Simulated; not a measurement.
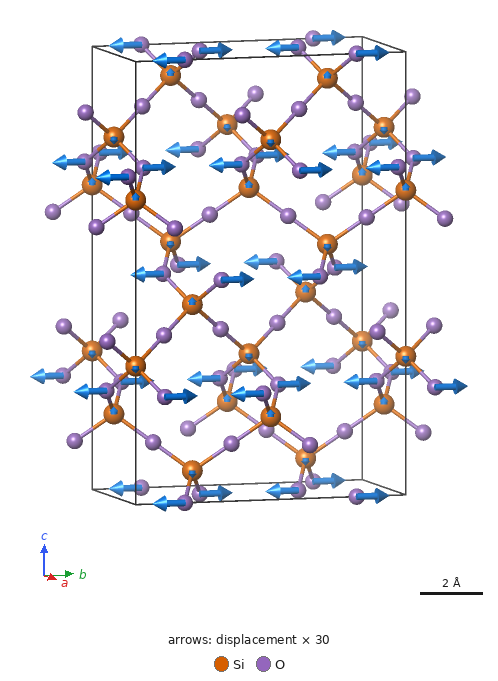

This is a relaxation of a crystal of SiO₂ (set up in Fddd). The starting structure is drawn; blue arrows show the displacements (the part carried along by the change of the cell is left out), magnified 30 times.

The picture is a ball-and-stick view of the conventional cell (4 times the calculation's cell), seen slightly off an axis. Lengths and directions refer to the drawn axes.

Case: volume × 0.94, shape and atoms relaxed.

Method: DFT LDA, scalar-relativistic, plane waves, PAW. Settings: plane-wave cutoff 420 eV; k-point mesh 6 × 6 × 6; occupations gaussian; smearing width 0.02 eV; no spin polarisation; cell relaxed at fixed volume; force threshold 0.01 eV/Å; at most 30 steps.

What happened in the run?

The largest moves relative to the cell, 0.037 Å, are those of O atoms. By element the largest moves are O 0.037 Å, Si 0.008 Å. The drawn cell changes at constant volume: a 4.593 → 4.584 Å (−0.2 %), b 9.187 → 9.163 Å (−0.3 %), c 14.431 → 14.498 Å (+0.5 %). Some distances before and after: O–Si 1.590 → 1.600 Å, O–Si 1.568 → 1.573 Å. Among the angles between lasting bonds that change: Si–O–Si 133.6° → 131.1°. The space group stays Fddd (No. 70). After 4 accepted moves (6 points after the start) the energy has fallen by 3.0 meV per atom. The largest force component goes from 0.47 to 0.00041 eV/Å. The pressure goes from 10.70 to 8.21 GPa. The line search rejected the trial step at point 3 of the run, counted from 0. At 1 point the geometry stayed and the basis and grid were re-selected for the new cell (energy shift of less than 0.05 meV per atom at most each time).

The LDA fixed-volume relaxation behind this (12 atoms in its input) took 68 s (wall time) on 2 threads of Arm Neoverse V2, with a peak memory of 0.56 GiB. Launch command: `dft run input.yaml --threads 2 --pin off --max-ram 5120MiB --backend cpu --events-out ev --progress --plain --runs-dir out`. The host was shared, so the time is rough. The program was a development build.
